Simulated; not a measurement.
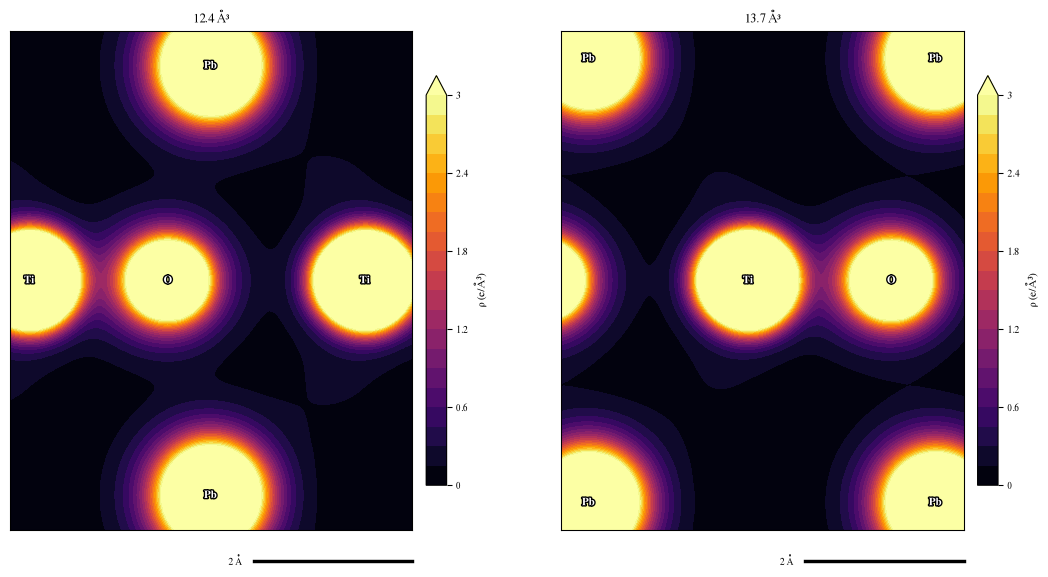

TiPbO$_{3}$. The valence pseudo-density of cells scaled evenly to different volumes (given per atom above each panel), on the (11̄0) plane of each (indices in the axes of the cell below), at one length scale and on one colour scale.

A structure from a database of computed crystals, not necessarily the ambient phase.

Computed with an electronic-structure code, Kohn-Sham DFT of a periodic cell, PBE, built-in PAW.

The largest cell:

```
CELL_PARAMETERS angstrom
3.95564 0.00000 0.00000
0.00000 3.95564 0.00000
0.00000 0.00000 4.36995
ATOMIC_POSITIONS crystal
Pb 0.00000 0.00000 0.12359
Ti 0.50000 0.50000 0.58251
O 0.50000 0.50000 0.99578
O 0.50000 0.00000 0.49416
O 0.00000 0.50000 0.49416
```

| volume (Å³/atom) | Ti–O contact in the plane (Å) | ρ at its midpoint (e/Å³) | pressure (GPa) | gap on the mesh (eV) | 
| --- | --- | --- | --- | --- |
| 12.39 | 1.747 | 1.243 | 11.2 | 1.88 | 
| 13.16 | 1.783 | ? | ? | ? | 
| 13.68 | 1.806 | 1.070 | −5.4 | 1.95 | 

**What values belong in the row with question marks?**

Over the known rows ln ρ falls by 2.54 per Å of Ti–O distance (the line through the two), which gives 1.134 e/Å³ at 1.783 Å; the calculation gives 1.135 e/Å³. For the pressure, a straight line in volume between the neighbouring rows gives 1.3 GPa; the calculation gives 0.2, lower because pressure rises ever faster on compression. For the gap on the mesh, a straight line in volume between the neighbouring rows gives 1.92 eV; the calculation gives 1.93.

Cost: 3 timed runs behind this (PBE single point; inputs of 5 atoms) took 5.2 to 5.5 s of wall time each, on one thread of Intel Xeon at 2.3 GHz. Launch command: `dft run input.yaml --threads 1 --pin off --max-ram 3584MiB --backend cpu --events-out ev --progress --plain --runs-dir out`. The hosts were shared with other jobs. The program was a development build.
